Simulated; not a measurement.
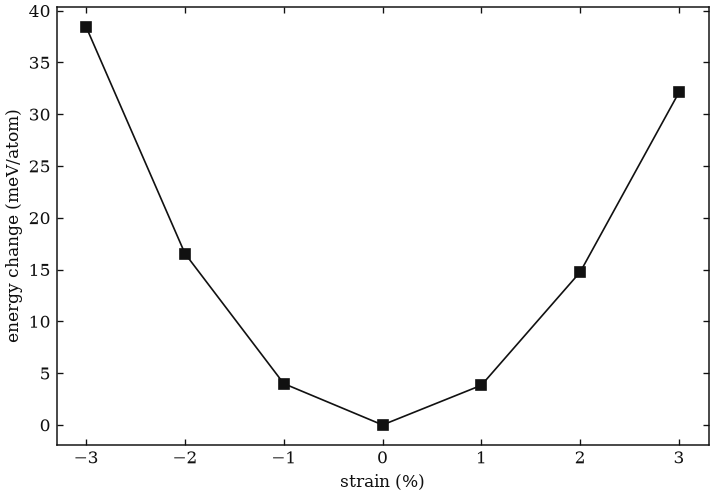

The plot gives the computed energy change against strain for Co₂Ge, space group P6_3/mmc (No. 194).

The given structure:
```yaml
crystal:
  lattice:
    - [3.94742, 0.00000, 0.00000]
    - [-1.97371, 3.41856, 0.00000]
    - [0.00000, 0.00000, 4.93151]
  atoms:
    - { symbol: Co, position: [0.66667, 0.33333, 0.25000] }
    - { symbol: Co, position: [0.00000, 0.00000, 0.50000] }
    - { symbol: Co, position: [0.00000, 0.00000, 0.00000] }
    - { symbol: Co, position: [0.33333, 0.66667, 0.75000] }
    - { symbol: Ge, position: [0.33333, 0.66667, 0.25000] }
    - { symbol: Ge, position: [0.66667, 0.33333, 0.75000] }
```

How it was computed, with an electronic-structure code: energy, stress and cell of a relaxed crystal along a series of strains, atoms and what the cell freedom names relaxed within the symmetry; stress is positive in compression; plane waves with PAW datasets, Γ-centred k mesh; energies extrapolated to zero smearing. Level: PBEsol, no spin polarisation.

- wave cutoff: 420 eV
- k mesh: 12×12×8
- occupations: Gaussian
- smearing width: 0.1 eV
- strain kind: biaxial in the ab plane
- cell freedom: length and tilt of c free

From this curve and the settings, what does the calculation give for the volume change, c/a and stress xx at the same points?

The volume change rises from −4.22 % at strain −3 % to 4.54 % at 3 %. The c/a falls from 1.3111 at strain −3 % to 1.1952 at 3 %. The stress xx falls from 19.58 GPa at strain −3 % to −14.34 GPa at 3 %, and changes sign near 0 %.

| strain (%) | volume change (%) | c/a | stress xx (GPa) |
| --- | --- | --- | --- |
| −3 | −4.22 | 1.3111 | 19.58 |
| −2 | −2.86 | 1.2894 | 12.45 |
| −1 | −1.45 | 1.2689 | 5.92 |
| 0 | 0.00 | 1.2493 | 0.00 |
| 1 | 1.48 | 1.2306 | −5.33 |
| 2 | 3.00 | 1.2126 | −10.11 |
| 3 | 4.54 | 1.1952 | −14.34 |

Keep in mind: no spin polarisation, a magnetic state may lie lower.

Wall-clock times with 6 atoms in the input: PBEsol single point, 13 s; PBEsol cell relaxation (6 runs), 25 to 77 s each. They ran on one thread of Intel Xeon 6975P-C (Granite Rapids). Launch command: `dft run input.yaml --threads 1 --pin off --max-ram 2560MiB --backend cpu --events-out ev --progress --plain --runs-dir out`. Each time covers all that its run computed. The hosts were shared with other jobs. The program was a development build.
